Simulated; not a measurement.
# Run report: NbH$_{2}$, geometry relaxation (part 2 of 2)

Continued. System: NbH$_{2}$ (Fm-3m, 3 atoms in the cell). Method: DFT PBEsol, scalar-relativistic, plane waves, PAW, no spin polarisation; cutoff 420 eV, 16×16×16 k-mesh, Fermi–Dirac smearing of 0.15 eV. The structure derives from an entry of the Crystallography Open Database. It belongs to a series of runs on one base structure; here: relaxed at 3 GPa.

Geometry of the input (Å; fractional positions):
```
0.0000  2.2603  2.2603
2.2603  0.0000  2.2603
2.2603  2.2603  0.0000
Nb 0.0000  0.0000  0.0000
H  0.2500  0.2500  0.2500
H  0.7500  0.7500  0.7500
```

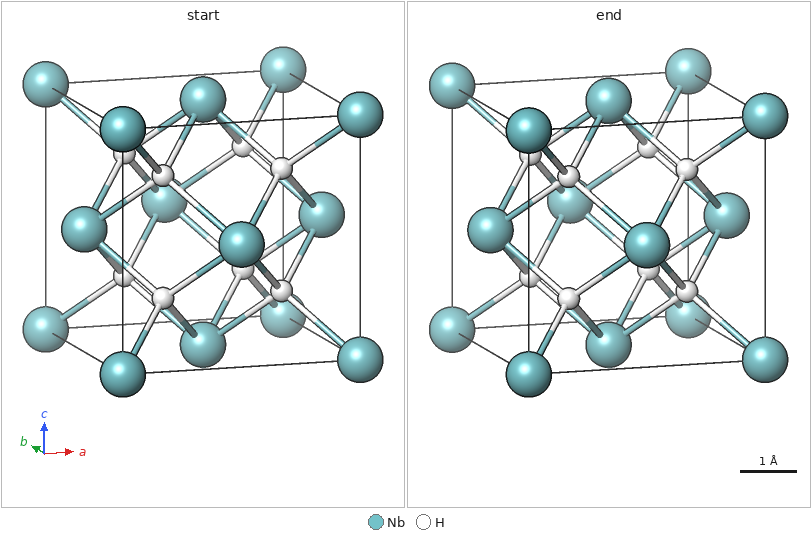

Before (left) and after (right) the relaxation, at one scale (ball-and-stick view of the cell 4 times as large as that of the calculation, set on its symmetry axes, seen slightly off an axis). The atoms keep their places relative to the cell (all moves are under 0.005 Å). The volume changes by −1.5 %, with a = b = c 4.521 → 4.498 Å (−0.5 %). Among the contacts that change: Nb1–H2 1.957 → 1.948 Å. The space group stays Fm-3m (No. 225). After 3 geometry steps the energy has risen by 2.8 meV per cell of the calculation. With the target pressure of 3 GPa, the enthalpy E + pV changes by −3.7 meV per cell of the calculation. All forces vanish by symmetry, so only the cell relaxes. The pressure goes from 0.00 to 2.99 GPa. The line search rejected the trial step at point 1 (counted from 0) and went back. A last SCF at the same geometry on a re-selected plane-wave basis shifts the energy by +0.4 meV per cell of the calculation. (Atoms are counted from 1 in the order of the input.)

```
basis re-selected at this cell: Δ(F+E_penalty+E_count) = +4.156e-4 eV, ΔP = -0.008 GPa vs the last step (what re-selecting the basis moved, of the pressure what is left beyond the Pulay correction that the steps carried, after the strain that the cell walked since its last selection, with what the two solves' SCF thresholds leave and, on support functions, any second-order correction that the steps lacked; it is no measure of the basis error at this ecutwfc). This SCF's stress stands 5.35e-3 GPa from its target on what of the cell is left free (relax.cell.stress_tol is 2.00e-2 GPa) and its largest allowed force component is 1.54e-18 eV/Å (relax.f_tol is 1.00e-3 eV/Å): within both
SCF converged after 5 iterations
Free energy (F): -4527.736125 eV
Harris-Foulkes:  -4527.736125 eV  (|F-HF|=0.00e0)
Internal energy: -4527.661852 eV  (E = F + TS)
E sigma→0 (E₀):  -4527.698988 eV
Entropy (-TS):   -0.074272 eV (-24.757 meV/atom)
Fermi energy:    15.776542 eV
--- Per-component energies (eV) ---
  E_band       = -94.270643
  E_kinetic    = 425.158895
  E_local      = -782.694422  (includes V_loc(G=0)·N_el)
  E_nonlocal   = 124.142638
  E_hartree    = 243.375693
  E_xc         = -193.827090
  E_vxc        = -237.819113  (∫ρ·V_xc dr)
  E_paw        = -3018.739105  (= ΣΔE_a)
  E_vpaw       = -109.807619  (= ΣTr[D̂ρ^β])
  E_aug_tail   = -0.002421  (compensation charges beyond the density's cutoff)
  E_ewald      = -1325.264750
  E_core_change = 0.188709  (= ΣΔE_core)
  E_smearing   = -0.074272  (= −TS)
  E_closure    = -0.000000  (closes the sum)
  Σ components = -4527.736125   (vs F -4527.736125, Δ=0.00e0)
--- Forces (eV/Å), atoms counted from 1 ---
  atom   1  Nb    -0.00000000     0.00000000     0.00000000
  atom   2  H      0.00000000    -0.00000000     0.00000000
  atom   3  H     -0.00000000     0.00000000    -0.00000000
  max |Σ_I F_I| component: 5.78e-19 eV/Å
--- Stress (GPa, compression-positive) ---
        2.994651      -0.000000      -0.000000
       -0.000000       2.994651      -0.000000
       -0.000000      -0.000000       2.994651
  P = ⅓ Tr σ = 2.9947 GPa (29.947 kbar)
--- Band table (eV; the first three rows and the last of 145) ---
  k-point 0: bands = ["-39.4429", "-15.2135", "-15.2135", "-15.2135", "4.8919", "14.3631", "14.3631", "14.3631", "14.6669", "17.1455", "17.1455", "28.3482"]
  k-point 1: bands = ["-39.4389", "-15.2459", "-15.2173", "-15.2173", "5.0056", "13.2309", "14.4213", "14.4213", "15.9384", "17.0941", "17.0941", "27.2144"]
  k-point 2: bands = ["-39.4277", "-15.3374", "-15.2283", "-15.2283", "5.3302", "12.1368", "14.5733", "14.5733", "16.9820", "16.9820", "17.4328", "25.9393"]
  k-point 144: bands = ["-39.3040", "-15.7439", "-15.7439", "-15.4886", "9.2582", "9.2582", "12.4565", "16.1383", "18.8753", "20.9526", "20.9526", "22.6178"]
--- Relaxed structure (4 steps of the walk, 3 accepted, 1 SCFs on fresh bases) ---
  F+E_penalty+E_count = -4527.73612463 eV   max|allowed force component| = 1.542e-18 eV/Å   (the final SCF, on the basis selected at the relaxed cell)
  cell:  # Å, volume = 22.7467 Å³
    - [-1.4267041692107653e-33, 2.2488609975166507, 2.2488609975166507]
    - [2.2488609975166507, -2.1400562538161482e-33, 2.2488609975166507]
    - [2.2488609975166507, 2.2488609975166507, -3.0572232197373543e-34]
  atoms:
    - { symbol: Nb, position: [8.496338539234306e-35, -1.4170040819562512e-34, -6.600789901886705e-35] }
    - { symbol: H, position: [0.24999999999999997, 0.24999999999999997, 0.24999999999999997] }
    - { symbol: H, position: [0.7499999999999998, 0.7499999999999998, 0.7499999999999998] }
```

## Trajectory as extended XYZ (Å, eV, eV/Å), 5 frames, from step=1 to step=5
```
3
Lattice="0.0000 2.2603 2.2603 2.2603 0.0000 2.2603 2.2603 2.2603 0.0000" Properties=species:S:1:pos:R:3:forces:R:3 step=1 energy=-4527.73934 pressure_GPa=-0.00
Nb    0.0000    0.0000    0.0000    0.0000   0.0000   0.0000
H     1.1302    1.1302    1.1302    0.0000   0.0000   0.0000
H     3.3905    3.3905    3.3905    0.0000   0.0000   0.0000
3
Lattice="0.0000 2.2325 2.2325 2.2325 0.0000 2.2325 2.2325 2.2325 0.0000" Properties=species:S:1:pos:R:3:forces:R:3 step=2 energy=-4527.72092 pressure_GPa=7.65 accepted=F
Nb    0.0000    0.0000    0.0000    0.0000   0.0000   0.0000
H     1.1163    1.1163    1.1163    0.0000   0.0000   0.0000
H     3.3488    3.3488    3.3488    0.0000   0.0000   0.0000
3
Lattice="0.0000 2.2492 2.2492 2.2492 0.0000 2.2492 2.2492 2.2492 0.0000" Properties=species:S:1:pos:R:3:forces:R:3 step=3 energy=-4527.73674 pressure_GPa=2.90
Nb    0.0000    0.0000    0.0000    0.0000   0.0000   0.0000
H     1.1246    1.1246    1.1246    0.0000   0.0000   0.0000
H     3.3739    3.3739    3.3739    0.0000   0.0000   0.0000
3
Lattice="0.0000 2.2489 2.2489 2.2489 0.0000 2.2489 2.2489 2.2489 0.0000" Properties=species:S:1:pos:R:3:forces:R:3 step=4 energy=-4527.73654 pressure_GPa=3.00
Nb    0.0000    0.0000    0.0000    0.0000   0.0000   0.0000
H     1.1244    1.1244    1.1244    0.0000   0.0000   0.0000
H     3.3733    3.3733    3.3733    0.0000   0.0000   0.0000
3
Lattice="0.0000 2.2489 2.2489 2.2489 0.0000 2.2489 2.2489 2.2489 0.0000" Properties=species:S:1:pos:R:3:forces:R:3 step=5 energy=-4527.73613 pressure_GPa=2.99
Nb    0.0000    0.0000    0.0000    0.0000   0.0000   0.0000
H     1.1244    1.1244    1.1244    0.0000   0.0000   0.0000
H     3.3733    3.3733    3.3733    0.0000   0.0000   0.0000
```

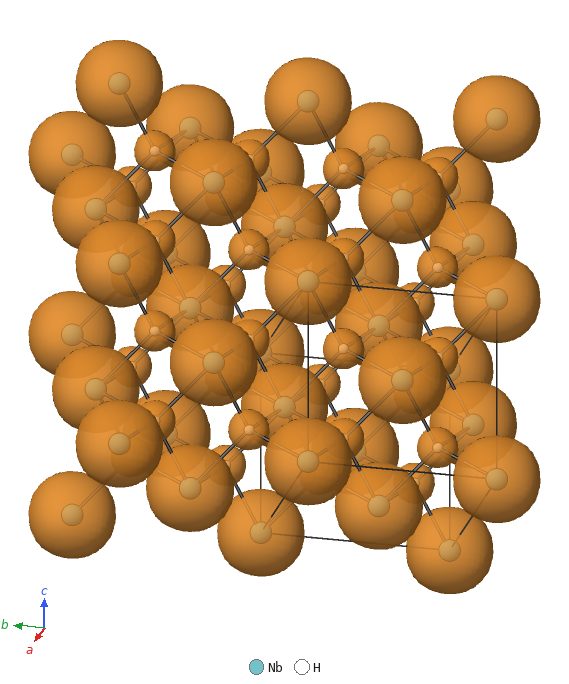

Isosurface of the valence charge density (pseudo) at 0.6 e/Å³ (orange), seen at an oblique angle. Sticks mark near contacts. The outline is the cell set on symmetry axes. At this value the density breaks into separate islands; it holds about 65 % of the electrons treated as valence (semicore included). It is pinched off along the Nb–H (1.95 Å) contacts. On the grid the lowest density along these lines, outside the cores, is 0.44 e/Å³ (Nb–H, 1.95 Å). The plotted fields are those of the smooth pseudo-waves, so they aren't physical inside the PAW spheres.

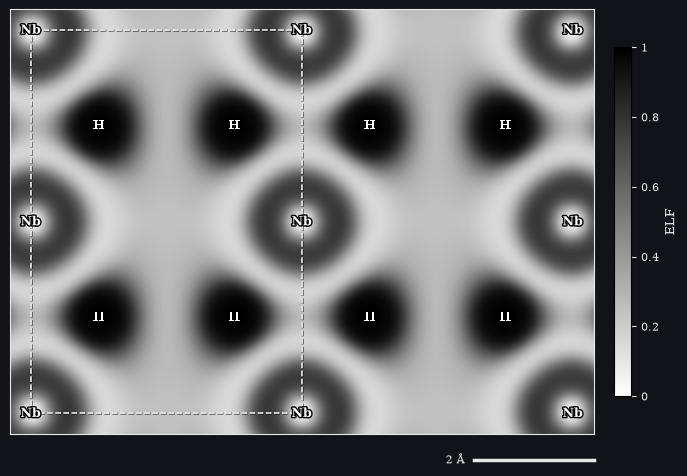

Electron localisation function on the (101) plane of the conventional cell. Nb–H (1.95 Å): the ELF climbs to about 1 towards the hydrogen. The strong features right at Nb lie inside the PAW spheres (semicore, d or f shells) and say nothing about bonding.

## Key numbers

```csv
quantity,value
outcome,converged
space group (tolerance 0.01 Å),Fm-3m (225)
electrons treated,15
free energy,−4527.7361 eV
Fermi energy,15.777 eV
gap on the k-point mesh,none (metallic)
pressure,2.99 GPa
final volume,22.75 Å³
largest force (length of the vector) at the end,under 0.001 eV/Å
final cell,"a = 3.180 Å, b = 3.180 Å, c = 3.180 Å, α = 60.00°, β = 60.00°, γ = 60.00°"
hardware,"1 thread of Arm Neoverse V1, 24 GiB of memory available, shared host"
wall time,14 s
peak memory,0.33 GiB
```

Results are sensitive to the k-point mesh.
